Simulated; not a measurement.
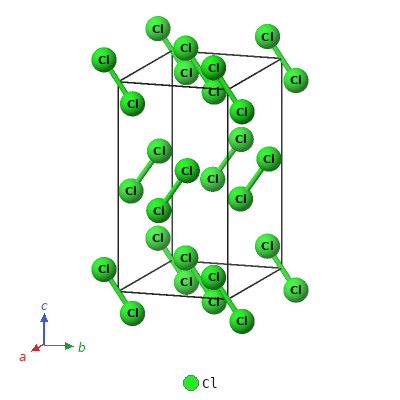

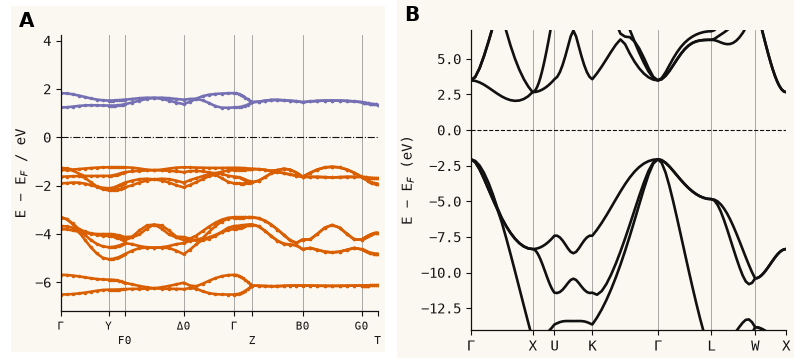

The first picture shows a structure, the second two computed band structures of different materials (energies from the Fermi level, put mid-gap where there is a gap). The structure was calculated with DFT, PBE, all-electron PAW with datasets made for the crystal, scalar-relativistic, no spin polarisation.

Which plot belongs to the structure shown?

A. The structure is Cl, space group Cmce, 4 atoms in the cell, and the calculation gives a gap of 2.4 eV. The other plot: B is C, space group Fd-3m (No. 227), 2 atoms in the cell (LDA, gap 4.1 eV).

Cost: of two timed runs behind this (inputs of 2 to 4 atoms), the shorter took 21 s of wall time and the longer 26 s, on one thread of Arm Neoverse V1 or Arm Neoverse V2. The hosts were shared, and the program was a development build.
